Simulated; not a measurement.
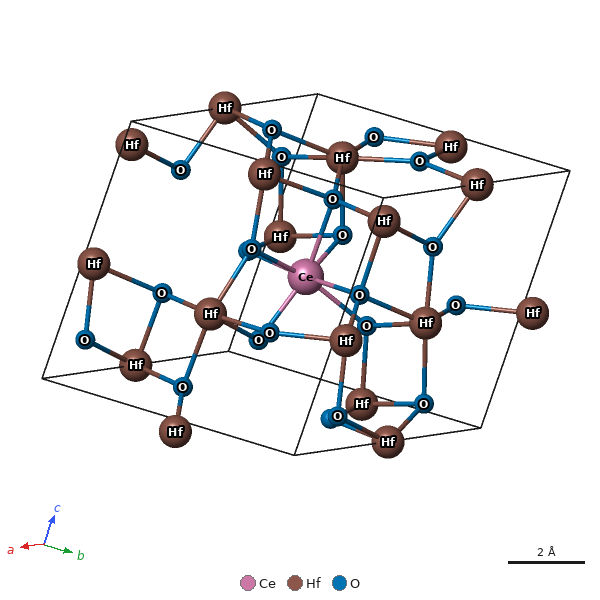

Structure drawing (ball-and-stick), viewed from a general direction. The supercell is drawn as a box. The host is HfO2, in a cell of 24 sites, and the cell is neutral.

**What imperfection does the supercell contain?**

Cerium on a hafnium site (a substitutional impurity). It is bonded to seven O at about 2.1 to 2.4 Å. Not all metal-metal contacts are counted.

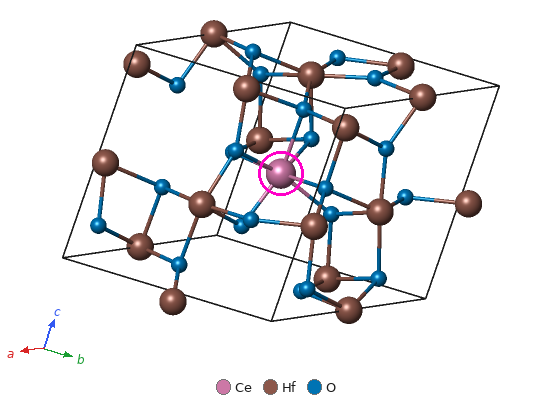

The same cell with a ring at the defect's site.

The atoms were relaxed in the host's cell with the program, DFT PBE+U, scalar-relativistic, plane waves, PAW.

Cost: the PBE+U relaxation behind this took 60 s of wall time on 8 threads of Intel Xeon at 2.5 GHz (Skylake/Cascade Lake). Shared machine; development build.
